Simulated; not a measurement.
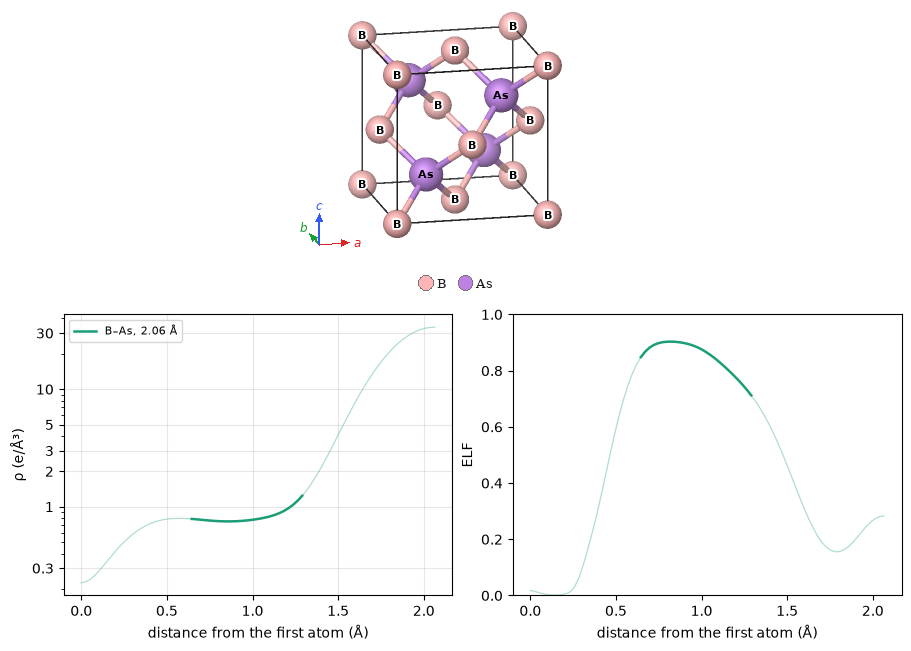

The picture shows: BAs. Valence pseudo-density and ELF along straight lines between neighbouring atoms. Thin, pale parts lie inside the atomic spheres. The structure is drawn too.

Space group F-43m.

Level of theory: DFT PBEsol, scalar-relativistic, plane waves, PAW.

The density is the valence pseudo-density of a PAW calculation; it isn't the true density close to the nuclei.

Input file:

```
crystal:
  lattice:
    - [0.0, 2.3839378997, 2.3839378997]
    - [2.3839378997, 0.0, 2.3839378997]
    - [2.3839378997, 2.3839378997, 0.0]
  atoms:
    - { symbol: B, position: [0.0, 0.0, 0.0] }
    - { symbol: As, position: [0.75, 0.75, 0.75] }
basis:
  ecutwfc: 420
kpoints:
  mp_grid: { grid: [10, 10, 10] }
  band_path: { path: [VBM, CBM], npoints: 2 }
hamiltonian:
  xc: pbesol
scf:
  occupations: { method: gaussian, width: 0.02 }
output:
  forces: true
  stress: true
  eigenvalues: true
  write_density: true
  write_potential: true
  elf: true
  volumetric_format: npy
```

Run with:

```sh
dft run input.yaml --threads 1 --pin off --max-ram 2560MiB --backend cpu --events-out ev --progress --plain --runs-dir out
```

Below, planes, directions and counts refer to the conventional cell (a = 4.77 Å, b = 4.77 Å, c = 4.77 Å, α = 90.00°, β = 90.00°, γ = 90.00°).

Question: What can be read from the curves?

Answer: B–As (2.06 Å): ρ is about 0.79 e/Å³ halfway; the ELF peaks at about 0.90 between the atoms: a shared electron pair.

Run time: a run of the PBEsol single point behind this (2 atoms in its input) took 5.4 s on one thread of AMD EPYC 7R43 (Zen 3), with a peak memory of 0.35 GiB. The host was shared, and the program was a development build.
